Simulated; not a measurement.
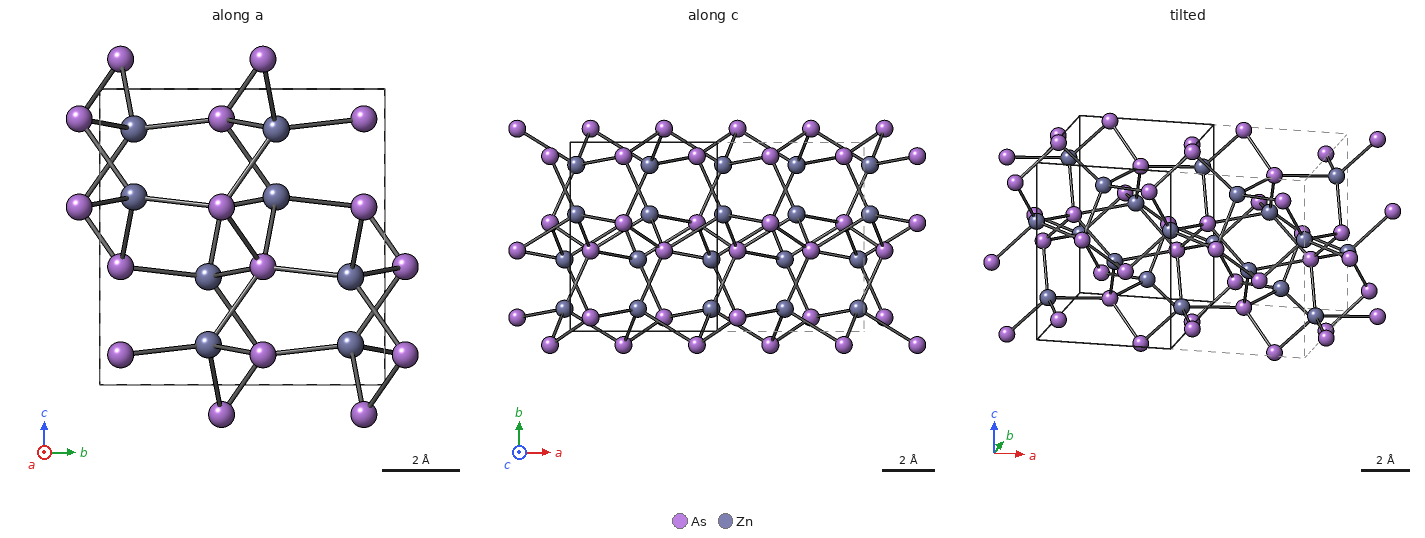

An orthographic ball-and-stick view of the structure, along the a axis, along the c axis and slightly off an axis. Shown are 2×1×1 repeats of the conventional unit cell, one of them outlined in solid lines. A few atoms beyond the faces are included.

Notes on the structure:

It has the composition ZnAs. Its lattice is primitive orthorhombic, its space group Pbca (No. 61). With Z = 8, the cell contains 8 Zn, 8 As. Each As atom has four Zn and one As (about 2.5 to 2.7 Å to Zn, 2.5 Å to As) around it. Zn is linked to four As at about 2.5 to 2.7 Å. The bonds build a three-dimensional framework.

The model is a measured structure from the Crystallography Open Database, scaled to 105.0 % of the listed volume; its atoms and cell weren't optimised. A calculation with the program used it as input.

The run behind this (16 atoms in its input) took 3.9 min on one thread (processor not recorded). The program was a development build.
